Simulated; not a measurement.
**BaTiO₃: single-point calculation (part 2 of 2)**

The same run, continued: BaTiO₃ (Amm2, 40 atoms in the cell); DFT PBE, scalar-relativistic, plane waves, PAW, no spin polarisation; cutoff 420 eV, 2×2×2 k-mesh, Gaussian smearing of 0.05 eV. The structure derives from an entry of the Crystallography Open Database.

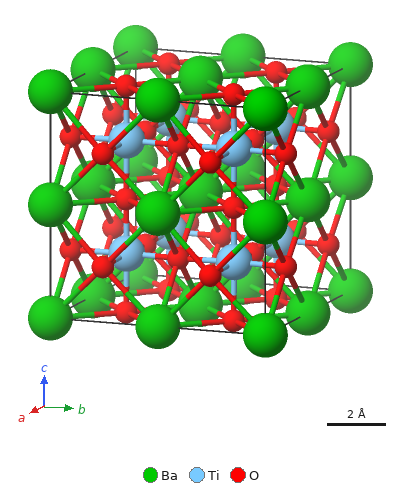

**Figure 1.** The structure as given in the input (ball-and-stick view of the cell of the calculation, seen slightly off an axis). An atom can appear more than once, as a periodic image.

### The program's output, continued
```
  k-point 0: bands = ["-46.2324", "-46.2316", "-46.2316", "-46.2315", "-46.2308", "-46.2307", "-46.2307", "-46.2299", "-22.5177", "-22.5177", "-22.5155", "-22.5142", "-22.5142", "-22.5133", "-22.5129", "-22.5106", "-22.5065", "-22.5032", "-22.5032", "-22.5007", "-22.4695", "-22.4673", "-22.4670", "-22.4662", "-22.4662", "-22.4648", "-22.4641", "-22.4641", "-22.4527", "-22.4507", "-22.4507", "-22.4488", "-14.3933", "-14.2756", "-14.2756", "-14.2690", "-14.2003", "-14.1949", "-14.1949", "-14.1304",
      "-6.8015", "-6.8015", "-6.7957", "-6.5745", "-6.2329", "-6.2264", "-6.2264", "-5.9121", "-5.9001", "-5.8781", "-5.8722", "-5.8722", "-5.8563", "-5.8551", "-5.8539", "-5.8539", "-5.8287", "-5.8287", "-5.6900", "-5.6816", "-5.6666", "-5.6185", "-5.6185", "-5.6035", "-0.3218", "-0.2858", "-0.2785", "0.3523", "0.3523", "0.3706", "0.3706", "0.3909", "0.3970", "0.4053", "0.4109", "0.4278", "0.5704", "0.5704", "0.5831", "0.5905",
      "0.5945", "0.5945", "0.7883", "0.7883", "0.8006", "0.8111", "0.8282", "0.8282", "5.8462", "6.0223", "6.0223", "6.0440", "6.2830", "6.2853", "6.2853", "6.3115", "6.3275", "6.3275", "6.4815", "6.4951", "6.4951", "6.4952", "6.5156", "7.5393", "7.5411", "7.5411", "7.5440", "7.5440", "7.5508", "7.5621", "7.5912", "7.5912", "7.6392", "7.6421", "7.6421", "7.9055", "7.9214", "7.9314", "8.0000", "8.0002",
      "8.0033", "8.2029", "8.2029", "8.2538", "8.3248", "8.3876", "8.3876", "8.4398", "8.4398", "8.4712", "8.5560", "8.5754", "8.5754", "8.6134", "8.6134", "8.6271", "9.0414", "9.0976", "9.1497", "9.3830", "9.4039", "9.4039", "9.4150", "9.4150", "9.4219", "9.4751", "9.4779", "9.4779", "9.5237", "9.5547", "9.5547", "9.9421", "10.0450", "10.0896", "10.1615", "10.2102", "10.2102", "10.2113", "10.2471", "10.2577",
      "12.1614", "12.2232", "12.3325", "12.3800", "12.3807", "12.3807", "13.8011", "13.8278", "13.8278", "13.8419", "13.8549", "13.8549", "13.8564", "13.8564", "13.8710", "13.8710", "13.8826", "13.9013", "14.2552", "14.2573", "14.2573", "14.3073", "14.3282", "14.3557", "14.3557", "14.3705"]
  k-point 1: bands = ["-46.2320", "-46.2320", "-46.2312", "-46.2312", "-46.2311", "-46.2311", "-46.2303", "-46.2303", "-22.5161", "-22.5161", "-22.5130", "-22.5130", "-22.5048", "-22.5048", "-22.5019", "-22.5019", "-22.4931", "-22.4931", "-22.4904", "-22.4904", "-22.4902", "-22.4902", "-22.4879", "-22.4879", "-22.4672", "-22.4672", "-22.4650", "-22.4650", "-22.4517", "-22.4517", "-22.4498", "-22.4498", "-14.3353", "-14.3353", "-14.2384", "-14.2384", "-14.2323", "-14.2323", "-14.1629", "-14.1629",
      "-6.6481", "-6.6481", "-6.5464", "-6.5464", "-6.5412", "-6.5412", "-5.9669", "-5.9669", "-5.8923", "-5.8923", "-5.8452", "-5.8452", "-5.8423", "-5.8423", "-5.8121", "-5.8121", "-5.7717", "-5.7717", "-5.7502", "-5.7502", "-5.7322", "-5.7322", "-5.7151", "-5.7151", "0.0044", "0.0044", "0.0293", "0.0293", "0.2017", "0.2017", "0.4647", "0.4647", "0.4700", "0.4700", "0.4868", "0.4868", "0.5090", "0.5090", "0.5694", "0.5694",
      "0.6003", "0.6003", "0.6205", "0.6205", "0.6861", "0.6861", "0.6943", "0.6943", "6.0114", "6.0114", "6.2265", "6.2265", "6.2452", "6.2452", "6.5018", "6.5018", "6.8974", "6.8974", "6.9032", "6.9032", "7.1170", "7.1170", "7.1290", "7.1290", "7.1424", "7.1424", "7.1538", "7.1538", "7.3321", "7.3321", "7.5555", "7.5555", "7.5659", "7.5659", "7.8193", "7.8193", "7.8194", "7.8194", "7.8273", "7.8273",
      "7.8344", "7.8344", "8.0227", "8.0227", "8.0289", "8.0289", "8.5269", "8.5269", "8.6593", "8.6593", "8.8383", "8.8383", "8.8964", "8.8964", "8.9070", "8.9070", "8.9081", "8.9081", "8.9892", "8.9892", "9.0557", "9.0557", "9.1770", "9.1770", "9.2087", "9.2087", "9.6866", "9.6866", "9.7232", "9.7232", "9.7475", "9.7475", "9.7570", "9.7570", "9.7803", "9.7803", "9.7865", "9.7865", "10.2313", "10.2313",
      "12.3171", "12.3171", "13.0787", "13.0787", "13.1315", "13.1315", "13.1324", "13.1324", "13.1717", "13.1717", "13.8493", "13.8493", "13.8649", "13.8649", "13.9559", "13.9559", "13.9785", "13.9785", "14.1483", "14.1483", "14.1496", "14.1496", "14.3589", "14.3589", "14.3674", "14.3674"]
  k-point 2: bands = ["-46.2316", "-46.2316", "-46.2316", "-46.2316", "-46.2307", "-46.2307", "-46.2307", "-46.2307", "-22.5034", "-22.5034", "-22.5034", "-22.5034", "-22.4933", "-22.4933", "-22.4925", "-22.4925", "-22.4910", "-22.4910", "-22.4905", "-22.4905", "-22.4902", "-22.4902", "-22.4901", "-22.4901", "-22.4881", "-22.4881", "-22.4877", "-22.4877", "-22.4508", "-22.4508", "-22.4508", "-22.4508", "-14.2876", "-14.2876", "-14.2872", "-14.2872", "-14.1980", "-14.1980", "-14.1978", "-14.1978",
      "-6.5448", "-6.5448", "-6.5445", "-6.5445", "-6.2866", "-6.2866", "-6.2837", "-6.2837", "-5.9057", "-5.9057", "-5.8858", "-5.8858", "-5.8154", "-5.8154", "-5.7981", "-5.7981", "-5.7862", "-5.7862", "-5.7834", "-5.7834", "-5.7319", "-5.7319", "-5.7280", "-5.7280", "0.1189", "0.1189", "0.1208", "0.1208", "0.2744", "0.2744", "0.2748", "0.2748", "0.4015", "0.4015", "0.4067", "0.4067", "0.5503", "0.5503", "0.5621", "0.5621",
      "0.5990", "0.5990", "0.5992", "0.5992", "0.6866", "0.6866", "0.6903", "0.6903", "6.1901", "6.1901", "6.1921", "6.1921", "6.8362", "6.8362", "6.8392", "6.8392", "7.0182", "7.0182", "7.0359", "7.0359", "7.1232", "7.1232", "7.1709", "7.1709", "7.2311", "7.2311", "7.2568", "7.2568", "7.2842", "7.2842", "7.2883", "7.2883", "7.5905", "7.5905", "7.6216", "7.6216", "7.7485", "7.7485", "7.7735", "7.7735",
      "7.8549", "7.8549", "7.8694", "7.8694", "8.1102", "8.1102", "8.1131", "8.1131", "8.2287", "8.2287", "8.2398", "8.2398", "8.7874", "8.7874", "8.8331", "8.8331", "9.2235", "9.2235", "9.2572", "9.2572", "9.2774", "9.2774", "9.3034", "9.3034", "9.3476", "9.3476", "9.3504", "9.3504", "9.6773", "9.6773", "9.7004", "9.7004", "9.7527", "9.7527", "9.7563", "9.7563", "9.7638", "9.7638", "9.7842", "9.7842",
      "13.0219", "13.0219", "13.1447", "13.1447", "13.1569", "13.1569", "13.2690", "13.2690", "13.4089", "13.4089", "13.4125", "13.4125", "13.6146", "13.6146", "13.6246", "13.6246", "14.0193", "14.0193", "14.0465", "14.0465", "14.0745", "14.0745", "14.0978", "14.0978", "14.9171", "14.9171"]
  k-point 5: bands = ["-46.2312", "-46.2312", "-46.2312", "-46.2312", "-46.2312", "-46.2312", "-46.2312", "-46.2312", "-22.4919", "-22.4919", "-22.4919", "-22.4919", "-22.4913", "-22.4913", "-22.4913", "-22.4913", "-22.4896", "-22.4896", "-22.4896", "-22.4896", "-22.4890", "-22.4890", "-22.4890", "-22.4890", "-22.4771", "-22.4771", "-22.4771", "-22.4771", "-22.4771", "-22.4771", "-22.4771", "-22.4771", "-14.2433", "-14.2433", "-14.2433", "-14.2433", "-14.2430", "-14.2430", "-14.2430", "-14.2430",
      "-6.3709", "-6.3709", "-6.3709", "-6.3709", "-6.3692", "-6.3692", "-6.3692", "-6.3692", "-5.8693", "-5.8693", "-5.8693", "-5.8693", "-5.8355", "-5.8355", "-5.8355", "-5.8355", "-5.8221", "-5.8221", "-5.8221", "-5.8221", "-5.7932", "-5.7932", "-5.7932", "-5.7932", "0.2234", "0.2234", "0.2234", "0.2234", "0.2459", "0.2459", "0.2459", "0.2459", "0.2611", "0.2611", "0.2611", "0.2611", "0.2915", "0.2915", "0.2915", "0.2915",
      "0.8175", "0.8175", "0.8175", "0.8175", "0.8201", "0.8201", "0.8201", "0.8201", "6.5920", "6.5920", "6.5920", "6.5920", "6.6026", "6.6026", "6.6026", "6.6026", "7.1812", "7.1812", "7.1812", "7.1812", "7.2019", "7.2019", "7.2019", "7.2019", "7.2568", "7.2568", "7.2568", "7.2568", "7.2793", "7.2793", "7.2793", "7.2793", "7.7653", "7.7653", "7.7653", "7.7653", "7.7909", "7.7909", "7.7909", "7.7909",
      "7.9383", "7.9383", "7.9383", "7.9383", "7.9426", "7.9426", "7.9426", "7.9426", "8.0066", "8.0066", "8.0066", "8.0066", "8.0155", "8.0155", "8.0155", "8.0155", "9.5420", "9.5420", "9.5420", "9.5420", "9.5507", "9.5507", "9.5507", "9.5507", "9.5539", "9.5539", "9.5539", "9.5539", "9.5749", "9.5749", "9.5749", "9.5749", "9.6592", "9.6592", "9.6592", "9.6592", "9.6767", "9.6767", "9.6767", "9.6767",
      "13.4637", "13.4637", "13.4637", "13.4637", "13.4686", "13.4686", "13.4686", "13.4686", "13.5319", "13.5319", "13.5319", "13.5319", "13.5350", "13.5350", "13.5350", "13.5350", "13.5537", "13.5537", "13.5537", "13.5537", "13.5582", "13.5582", "13.5582", "13.5582", "16.2194", "16.2194"]
```

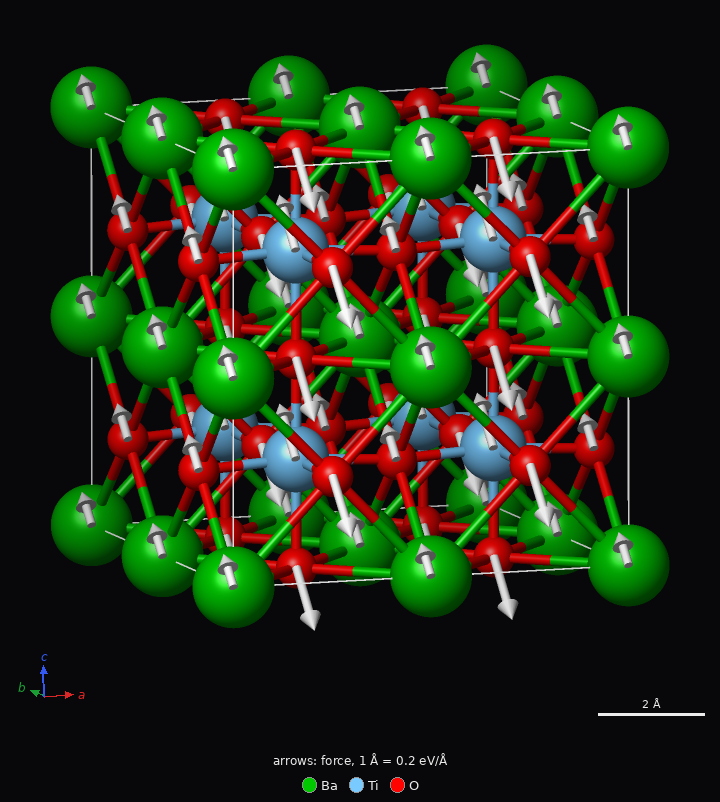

**Figure 2.** Forces on the atoms as white arrows (ball-and-stick view of the cell of the calculation, seen slightly off an axis). The largest act on O25, O26, O27, O28, O29, O30 and 10 more (0.30 eV/Å); all 8 Ti atoms (0.26 eV/Å); O17, O18, O19, O20, O21, O22 and 2 more (0.17 eV/Å); all 8 Ba atoms (0.16 eV/Å). Atoms are counted from 1 in the order of the input and aren't labelled in the picture. The geometry is not a stationary point of this energy.

Run time: a run of the calculation behind this (40 atoms in its input) needed 7.2 s of wall time on 4 threads of Intel Xeon Platinum 8259CL (Skylake/Cascade Lake), with a peak memory of 2.5 GiB. Launch command: `dft run input.yaml --threads 4 --pin off --max-ram 10240MiB --backend cpu --events-out ev --progress --plain --runs-dir out`. The host was shared with other jobs. The program was a development build.
